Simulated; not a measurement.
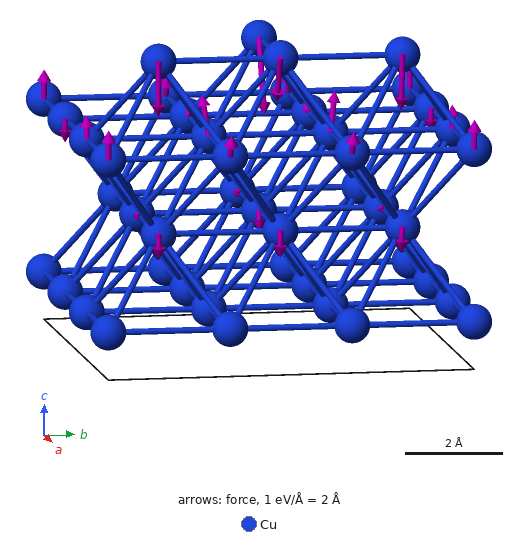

Starting geometry of a slab of composition Cu (cut from the Fm-3m phase) with the computed forces as purple arrows. The picture is a ball-and-stick view of the cell of the calculation, outlined in the plane, without the vacuum (origin shifted), seen slightly off an axis.

Case: island of 4 atoms. 9 atoms are held fixed.

Level of theory: DFT PBE, scalar-relativistic, plane waves, PAW. Settings: plane-wave cutoff 420 eV; k-point mesh 5 × 5 × 1; occupations gaussian; smearing width 0.1 eV; no spin polarisation; dipole correction; atoms relaxed in a fixed cell; force threshold 0.02 eV/Å; at most 45 steps.

Q: What follows when this structure is relaxed?

A: It isn't relaxed: the largest force vector, on a Cu atom, is 0.82 eV/Å. The final displacements follow the starting forces only in part (cosine between the two patterns 0.64). Over 3 geometry steps the energy falls by 0.313 eV per cell of the calculation. The largest force component goes from 0.76 to 0.017 eV/Å. A Cu atom moves most: 0.25 Å at 11° to the normal (−c side). The cell doesn't change. Near-neighbour distances that change, for instance: Cu–Cu 2.567 → 2.435 Å, Cu–Cu 2.567 → 2.466 Å, Cu–Cu 2.567 → 2.667 Å, Cu–Cu 2.567 → 2.489 Å. Among the angles between lasting bonds that change: Cu–Cu–Cu 90.0° → 97.2°, Cu–Cu–Cu 90.0° → 96.2°, Cu–Cu–Cu 60.0° → 65.1°.

Timing: the PBE relaxation behind this (31 atoms in its input) took 6.9 min of wall time on 4 threads of Intel Xeon 6975P-C (Granite Rapids), with a peak memory of 7.1 GiB. Launch command: `dft run input.yaml --threads 4 --pin off --max-ram 12288MiB --backend cpu --events-out ev --progress --plain --runs-dir out`. The host was shared, so the time is rough. The program was a development build.
